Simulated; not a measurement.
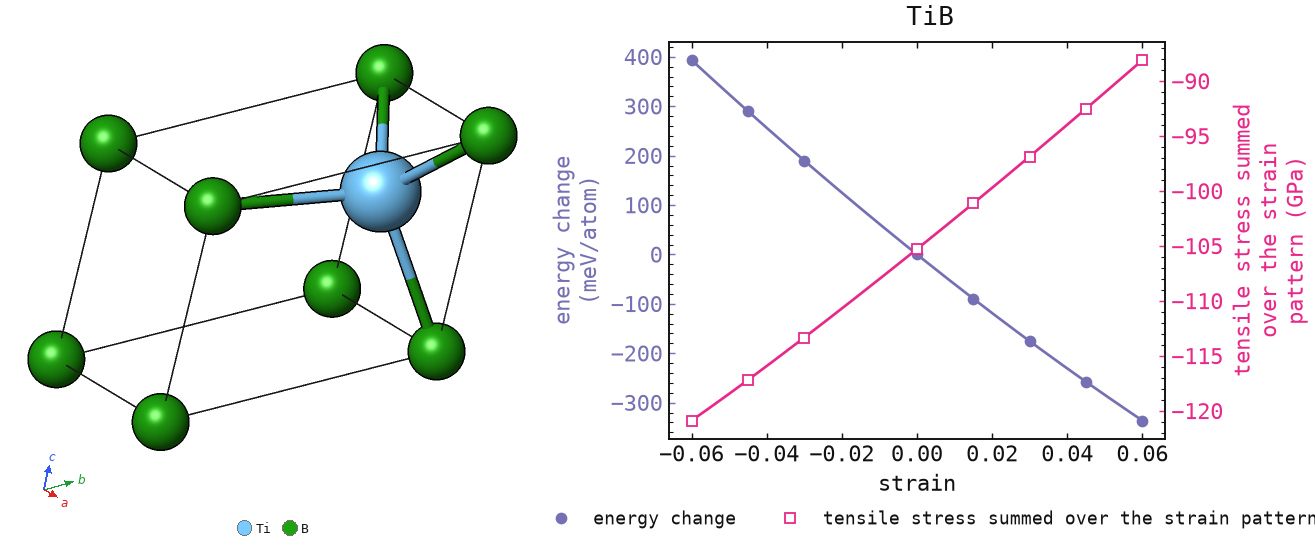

The picture above shows the energy change and tensile stress summed over the strain pattern against strain for TiB, space group F-43m (No. 216). The cell is drawn beside the plot.

Structure:
```
CELL_PARAMETERS angstrom
0.00000 2.10100 2.10100
2.10100 0.00000 2.10100
2.10100 2.10100 0.00000
ATOMIC_POSITIONS crystal
Ti 0.75000 0.75000 0.75000
B 0.00000 0.00000 0.00000
```

Method: homogeneous strain of a crystal along one Voigt pattern with engineering shear, fractional coordinates fixed, by plane-wave density functional theory with PAW datasets, free energies less that of the undisturbed cell; scalar-relativistic. Level: LDA, no spin polarisation.

wave cutoff 420 eV; k mesh 20×20×20; occupations Gaussian; smearing width 0.15 eV; k shift (0, 0, 0) (mesh steps); start as given; strain pattern (0, 0, 1, 0, 0, 0) (xx yy zz yz xz xy with engineering shear).

### Does the undistorted structure sit at the bottom of the curve?

No: the energy falls towards positive values, so the start isn't a stationary minimum along this path.

### What does the energy change do across the range?

It falls from 393 meV/atom at strain −0.060 to −336 meV/atom at 0.060.

Note: reference crystal is not relaxed.

The computed values:

```json
{"strain": "-0.060", "energy change (meV/atom)": "393", "tensile stress summed over the strain pattern (GPa)": "-120.9"}
{"strain": "-0.045", "energy change (meV/atom)": "290", "tensile stress summed over the strain pattern (GPa)": "-117.2"}
{"strain": "-0.030", "energy change (meV/atom)": "190", "tensile stress summed over the strain pattern (GPa)": "-113.3"}
{"strain": "0.000", "energy change (meV/atom)": "0", "tensile stress summed over the strain pattern (GPa)": "-105.3"}
{"strain": "0.015", "energy change (meV/atom)": "-90", "tensile stress summed over the strain pattern (GPa)": "-101.1"}
{"strain": "0.030", "energy change (meV/atom)": "-176", "tensile stress summed over the strain pattern (GPa)": "-96.9"}
{"strain": "0.045", "energy change (meV/atom)": "-258", "tensile stress summed over the strain pattern (GPa)": "-92.5"}
{"strain": "0.060", "energy change (meV/atom)": "-336", "tensile stress summed over the strain pattern (GPa)": "-88.1"}
```

Cost: 8 of the runs behind this (LDA single point; inputs of 2 atoms) took 5.1 to 12 s of wall time each (median 12 s), on one thread (processor not recorded). The program was a development build.
